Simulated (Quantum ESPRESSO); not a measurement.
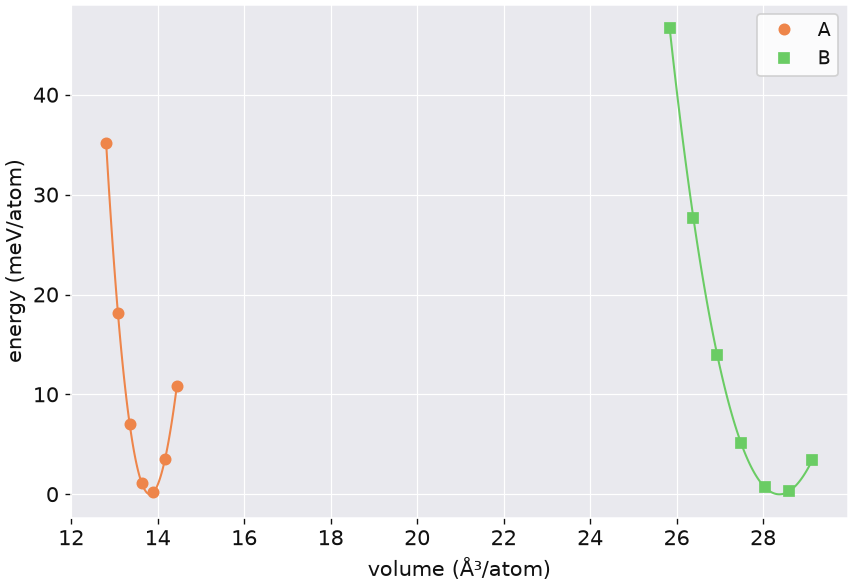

The figure compares two calculations of the energy against volume, each curve from its own zero. The first is for BAs, space group F-43m (No. 216).

The cell holds 2 atoms.

How it was computed, with Quantum ESPRESSO 7.5: plane-wave DFT, no spin polarisation; energies at scaled volumes of the given cell, shape and fractions fixed, counted from the fit's minimum, third-order Birch-Murnaghan fit. Level: r2SCAN.

k mesh 8×8×8; occupations Fermi–Dirac; smearing width 0.05 eV; potentials SG15 PBE 1.2; wave cutoff 952.4 eV; density cutoff 3810 eV.

In the second, B is replaced by In on all its sites, which gives InAs in the same structure. The second calculation uses k mesh 6×6×6.

**Which of A and B is the second calculation, and what did the change do?**

B. The equilibrium volume rises from 13.82 to 28.38 Å³/atom (+105 %) and the bulk modulus falls from 134 to 56 GPa (−58 %).

For both, limits of the calculation: potentials made for another functional.

V0 and the bulk modulus come from third-order Birch–Murnaghan fits.

Run times: two timed runs behind this (r2SCAN equation of state; inputs of 2 atoms) needed 11 min of wall time each, on 2 MPI ranks of Arm Neoverse V2 or Intel Xeon 6975P-C (Granite Rapids). Launch command: `OMP_NUM_THREADS=1 mpirun -n 2 pw.x -nk 2 -in pw.in > pw.out`. The hosts were shared with other jobs.
